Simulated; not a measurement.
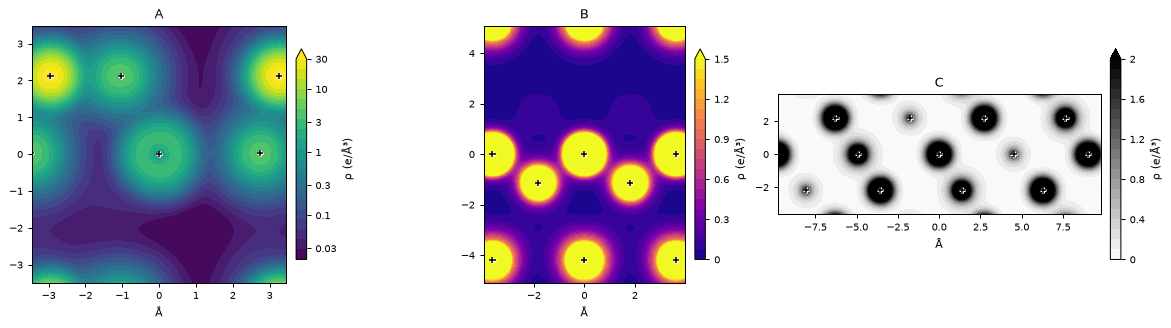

The valence charge density (pseudo) of 3 systems, each on a plane through atoms (crosses mark nuclei in the plane).

The calculation used DFT, HSE06, plane waves, PAW.

System 1: LuIO, the (010) plane of the conventional cell. Space group P4/nmm; started from the measured structure prototype, which need not be the ambient phase; changed on purpose from its base cell (epitaxial xy strain -5.2%); computed pressure about 9 GPa in this cell.

```
Lu I O
1.0
     3.64263    0.00000    0.00000
     0.00000    3.64263    0.00000
     0.00000    0.00000    9.46857
Lu I O
2 2 2
Direct
  0.00000 0.50000 0.37945
  0.50000 0.00000 0.62055
  0.50000 0.00000 0.17699
  0.00000 0.50000 0.82301
  0.00000 0.00000 0.50000
  0.50000 0.50000 0.50000
```

System 2: SrHfN2, the (110) plane of the conventional cell. Space group P1; started from the II-IV-N2 ordering on wurtzite lattice prototype, which need not be the ambient phase; changed on purpose from its base cell (shear xy strain -4.0%).

System 3: Sr2HN, the (110) plane of the conventional cell. Space group R-3m; a structure from a database of computed crystals, not necessarily the ambient phase; started from the database structure prototype, which need not be the ambient phase; changed on purpose from its base cell (hydrostatic strain -0.4%).

```
Sr H N
1.0
     3.79045    0.00000    0.00000
    -1.89522    3.28262    0.00000
     0.00000    0.00000   18.85826
Sr H N
6 3 3
Direct
  0.66667 0.33333 0.09454
  0.33333 0.66667 0.42788
  0.00000 0.00000 0.76121
  0.00000 0.00000 0.23879
  0.66667 0.33333 0.57212
  0.33333 0.66667 0.90546
  0.00000 0.00000 0.00000
  0.66667 0.33333 0.33333
  0.33333 0.66667 0.66667
  0.33333 0.66667 0.16667
  0.00000 0.00000 0.50000
  0.66667 0.33333 0.83333
```

### Which map belongs to which system?

Panel A is system 2, SrHfN2: the plane holds Sr, Hf and N. Hf–N (1.91 Å): ρ at the midpoint is about 1.4 e/Å³, with its minimum of 1.2 e/Å³ about 1.0 Å from Hf. Panel B is system 1, LuIO: the plane holds Lu, I and O. Lu–O (2.15 Å): ρ at the midpoint is about 0.59 e/Å³. Panel C is system 3, Sr2HN: the plane holds Sr, H and N. Sr–N (2.58 Å): ρ is about 0.27 e/Å³ halfway.

Cost: 3 timed runs behind this (HSE06 single point; inputs of 4 to 6 atoms) took 49 s to 2.7 min of wall time each, on 4 threads of Intel Xeon 6975P-C (Granite Rapids) or Intel Xeon Platinum 8259CL (Skylake/Cascade Lake). Launch command: `dft run input.yaml --threads 4 --pin off --max-ram 4608MiB --backend cpu --events-out ev --progress --plain --runs-dir out`. The hosts were shared, so the times are rough. The program was a development build.
